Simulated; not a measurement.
System: Ti.

Computed with an electronic-structure code: structures of one element relaxed from several starts, energies per atom over the lowest found; plane waves with PAW datasets, scalar-relativistic, 0 K, zero pressure, differences under 4 meV/atom not resolved, mostly without spin and no moment found where it was tried; k meshes differ from cell to cell, which blurs steps of a few meV. Level: r2SCAN.

- wave cutoff: 500 eV

The lowest cell of each common structure type is shown, the nine lowest types at most, among those that were run; symmetric cells are held by their symmetry and may be saddle points.

Describe the result: the energies of relaxed structures above the lowest found. The cases: dhcp; simple hexagonal; fcc; hcp; bcc; A15; 9R (Sm type); omega; beta-tin.

The lowest is omega; among the types shown, next comes hcp, from 16.9 meV/atom up. In rising order: omega (0.0); hcp (16.9); 9R (Sm type) (44.5); dhcp (63.3); fcc (88.1); bcc (152.5); A15 (245.2); simple hexagonal (422.2); beta-tin (473.9), in meV/atom.

```csv
structure,energy above the lowest (meV/atom),volume per atom (Å³)
dhcp,63.3,17.40
simple hexagonal,422.2,17.45
fcc,88.1,17.36
hcp,16.9,17.31
bcc,152.5,17.19
A15,245.2,17.40
9R (Sm type),44.5,17.37
omega,0.0,17.01
beta-tin,473.9,17.17
```

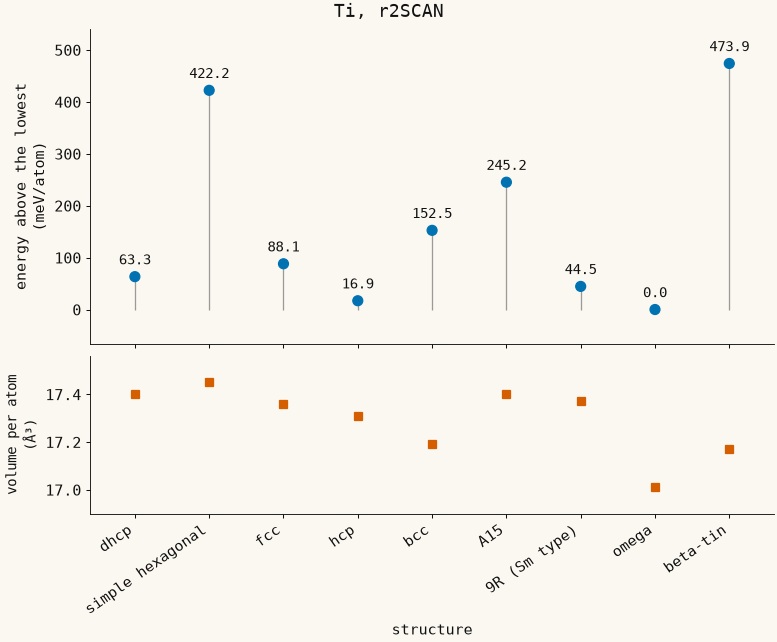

Keep in mind: the lowest cell of this level need not be the phase observed; 2 cells of other types, from 186 meV/atom up, lie in this range and aren't shown.

Timing: 16 timed runs behind this (r2SCAN cell relaxation) took 20 s to 7.1 min of wall time each (median 80 s), on 1 to 4 threads of Arm Neoverse V2 or Intel Xeon Platinum 8259CL (Skylake/Cascade Lake), where recorded. Some hosts were shared, so the times are rough. The program was a development build.
